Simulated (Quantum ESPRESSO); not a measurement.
# AlRh (Pm-3m) in Quantum ESPRESSO: reference runs, part 2 of 2

Quantum ESPRESSO 7.5. The steps go on from the part before.

**7. Single point, PBE, 13.20 Å³/atom**

File pw.in:

```
&CONTROL
  calculation = 'scf'
  prefix = 'pwscf'
  outdir = './tmp'
  pseudo_dir = './pseudo'
  tprnfor = .true.
  tstress = .true.
  disk_io = 'nowf'
/
&SYSTEM
  ibrav = 0
  nat = 2
  ntyp = 2
  ecutwfc = 60
  ecutrho = 440
  nbnd = 16
  occupations = 'smearing'
  smearing = 'fd'
  degauss = 0.00367493
/
&ELECTRONS
  conv_thr = 4d-10
  electron_maxstep = 120
  mixing_beta = 0.5
/
ATOMIC_SPECIES
Rh   102.9055 Rh_ONCV_PBE-1.0.oncvpsp.upf
Al    26.9815 Al.pbe-n-kjpaw_psl.1.0.0.UPF
CELL_PARAMETERS angstrom
   2.9773224700    0.0000000000    0.0000000000
   0.0000000000    2.9773224700    0.0000000000
   0.0000000000    0.0000000000    2.9773224700
ATOMIC_POSITIONS crystal
Rh     0.5000000000    0.5000000000    0.5000000000
Al     0.0000000000    0.0000000000    0.0000000000
K_POINTS automatic
9 9 9 0 0 0
```

Potentials or basis: SSSP 1.3 efficiency PBE.

The run is started by

```console
OMP_NUM_THREADS=1 pw.x -in pw.in > pw.out
```

pw.out:

```text
This program is part of the open-source Quantum ESPRESSO suite
     for quantum simulation of materials; please cite
         "P. Giannozzi et al., J. Phys.:Condens. Matter 21 395502 (2009);
         "P. Giannozzi et al., J. Phys.:Condens. Matter 29 465901 (2017);
         "P. Giannozzi et al., J. Chem. Phys. 152 154105 (2020);
     in publications or presentations arising from this work. More details at

     file Al.pbe-n-kjpaw_psl.1.0.0.UPF: wavefunction(s)  3S 3P renormalized
     Message from routine setup:
     using ibrav=0 with symmetry is DISCOURAGED, use correct ibrav instead

     G-vector sticks info
     --------------------
     sticks:   dense  smooth     PW     G-vecs:    dense   smooth      PW
     Sum        1101     593    185                27633    11075    1935

     Using Slab Decomposition

     bravais-lattice index     =            0
     lattice parameter (alat)  =       5.6263  a.u.
     unit-cell volume          =     178.1042 (a.u.)^3
     number of atoms/cell      =            2
     number of atomic types    =            2
     number of electrons       =        20.00
     number of Kohn-Sham states=           16
     kinetic-energy cutoff     =      60.0000  Ry
     charge density cutoff     =     440.0000  Ry
     scf convergence threshold =      4.0E-10
     mixing beta               =       0.5000
     number of iterations used =            8  plain     mixing
     Exchange-correlation= SLA  PW   PBX  PBC
                           (   1   4   3   4   0   0   0)

     celldm(1)=   5.626324  celldm(2)=   0.000000  celldm(3)=   0.000000
     celldm(4)=   0.000000  celldm(5)=   0.000000  celldm(6)=   0.000000

     crystal axes: (cart. coord. in units of alat)
[... 91 lines left out ...]
     starting charge      19.9973, renormalised to      20.0000
     Starting wfcs are   14 randomized atomic wfcs +    2 random wfcs

     Self-consistent Calculation

     iteration #  1     ecut=    60.00 Ry     beta= 0.50
     Davidson diagonalization with overlap
     ethr =  1.00E-02,  avg # of iterations =  4.1

     Threshold (ethr) on eigenvalues was too large:
     Diagonalizing with lowered threshold

     Davidson diagonalization with overlap
     ethr =  4.83E-04,  avg # of iterations =  1.2

     total energy              =    -256.56046289 Ry
     estimated scf accuracy    <       0.09518715 Ry
[... 50 lines left out ...]
     iteration #  9     ecut=    60.00 Ry     beta= 0.50
     Davidson diagonalization with overlap
     ethr =  2.71E-12,  avg # of iterations =  2.1

     End of self-consistent calculation

          k = 0.0000 0.0000 0.0000 (  1365 PWs)   bands (ev):

   -61.3755 -29.2236 -29.2236 -29.2236   6.7213  12.5744  12.5744  15.8138
    15.8138  15.8138  22.6552  22.6552  22.6552  27.1079  27.1079  31.4336
[... 168 lines left out ...]
   -61.3460 -29.3352 -29.3349 -29.3349  11.5463  11.7492  11.7492  16.7484
    16.7484  19.2500  19.7308  20.6342  20.6342  24.4867  24.4867  24.9145

     the Fermi energy is    17.4690 ev

!    total energy              =    -256.58907436 Ry
     estimated scf accuracy    <          4.1E-12 Ry
     smearing contrib. (-TS)   =      -0.00018231 Ry
     internal energy E=F+TS    =    -256.58889204 Ry

     The total energy is F=E-TS. E is the sum of the following terms:
     one-electron contribution =     -85.94687956 Ry
     hartree contribution      =      53.65563300 Ry
     xc contribution           =     -24.79958727 Ry
     ewald contribution        =    -164.81669187 Ry
     one-center paw contrib.   =     -34.68136634 Ry

     convergence has been achieved in   9 iterations

     Forces acting on atoms (cartesian axes, Ry/au):

     atom    1 type  1   force =     0.00000000    0.00000000    0.00000000
     atom    2 type  2   force =     0.00000000    0.00000000    0.00000000

     Total force =     0.000000     Total SCF correction =     0.000000

     Computing stress (Cartesian axis) and pressure

          total   stress  (Ry/bohr**3)                   (kbar)     P=       42.59
   0.00028951   0.00000000   0.00000000           42.59        0.00        0.00
   0.00000000   0.00028951   0.00000000            0.00       42.59        0.00
   0.00000000   0.00000000   0.00028951            0.00        0.00       42.59

=------------------------------------------------------------------------------=
   JOB DONE.
=------------------------------------------------------------------------------=
```

Wall time 12 s (1 thread of Arm Neoverse V2, shared host); peak memory 0.14 GiB.

Results:

```yaml
Free_energy: -3491.0722 eV
Pressure: 4.3 GPa
Band_gap_on_the_k_mesh: none (metal or under the smearing width)
```

**8. Single point, PBE, 13.46 Å³/atom**

pw.in, as its differences from that of step 7:

```diff
@@ -29,5 +29,5 @@
 CELL_PARAMETERS angstrom
-   2.9773224700    0.0000000000    0.0000000000
-   0.0000000000    2.9773224700    0.0000000000
-   0.0000000000    0.0000000000    2.9773224700
+   2.9970404120    0.0000000000    0.0000000000
+   0.0000000000    2.9970404120    0.0000000000
+   0.0000000000    0.0000000000    2.9970404120
 ATOMIC_POSITIONS crystal
```

The run is started by

```console
OMP_NUM_THREADS=1 pw.x -in pw.in > pw.out
```

It took 11 s on 1 thread of Arm Neoverse V2, shared host; peak memory 0.14 GiB.

The run converged. Its results:

```
Free energy            : -3491.0806 eV
Pressure               : 0.2 GPa
Band gap on the k mesh : none (metal or under the smearing width)
```

**9. Single point, PBE, 13.72 Å³/atom**

pw.in, as its differences from that of step 8:

```diff
@@ -29,5 +29,5 @@
 CELL_PARAMETERS angstrom
-   2.9970404120    0.0000000000    0.0000000000
-   0.0000000000    2.9970404120    0.0000000000
-   0.0000000000    0.0000000000    2.9970404120
+   3.0165022587    0.0000000000    0.0000000000
+   0.0000000000    3.0165022587    0.0000000000
+   0.0000000000    0.0000000000    3.0165022587
 ATOMIC_POSITIONS crystal
```

Potentials or basis: SSSP 1.3 efficiency PBE.

The run is started by

```console
OMP_NUM_THREADS=1 pw.x -in pw.in > pw.out
```

Wall time 12 s (1 thread of Arm Neoverse V2, shared host); peak memory 0.14 GiB.

Results (log left out):

- Free energy: -3491.0762 eV
- Pressure: -3.5 GPa
- Band gap on the k mesh: none (metal or under the smearing width)

**10. Single point, PBE, 13.99 Å³/atom**

pw.in, as its differences from that of step 9:

```diff
@@ -29,5 +29,5 @@
 CELL_PARAMETERS angstrom
-   3.0165022587    0.0000000000    0.0000000000
-   0.0000000000    3.0165022587    0.0000000000
-   0.0000000000    0.0000000000    3.0165022587
+   3.0357161669    0.0000000000    0.0000000000
+   0.0000000000    3.0357161669    0.0000000000
+   0.0000000000    0.0000000000    3.0357161669
 ATOMIC_POSITIONS crystal
```

The run is started by

```console
OMP_NUM_THREADS=1 pw.x -in pw.in > pw.out
```

Run time: 12 s. Hardware: 1 thread of Arm Neoverse V2, shared host; peak memory 0.14 GiB.

Results (log left out):

```
Free energy            : -3491.0602 eV
Pressure               : -6.8 GPa
Band gap on the k mesh : none (metal or under the smearing width)
```

**11. Equation of state, PBE**

Potentials or basis: SSSP 1.3 efficiency PBE.

This step only gathers the single runs of the series.

Results:

- Equilibrium volume: 13.50 Å³/atom
- Bulk modulus: 196 GPa
- Pressure derivative of the bulk modulus: 4.5

Energy against volume, from the lowest point:
| volume (Å³/atom) | energy (meV/atom) |
| --- | --- |
| 12.404 | 63.05 |
| 12.668 | 34.87 |
| 12.932 | 15.56 |
| 13.196 | 4.20 |
| 13.460 | 0.00 |
| 13.724 | 2.22 |
| 13.988 | 10.18 |

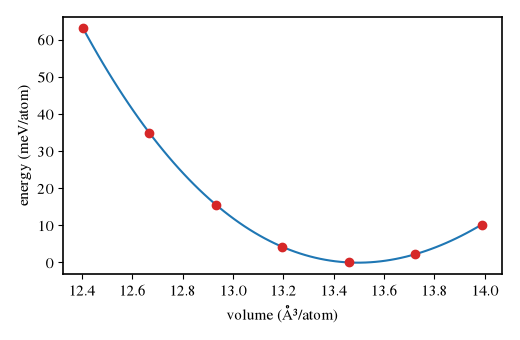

E(V) and its fit.

**12. The runs side by side**

```csv
task,cell,gap on the mesh (eV),pressure (GPa)
single point,as given,none,4.3
single point,"atoms moved at random, drawn with an rms of 0.05 Å",none,5.2
equation of state,as given,-,-
```

Alike in all rows: level PBE; potentials or basis SSSP 1.3 efficiency PBE; no spin polarisation; k mesh 9 × 9 × 9; cutoff (eV) 816; smearing fermi-dirac 0.05 eV.

Absolute energies hang on the potentials; compare differences alone.
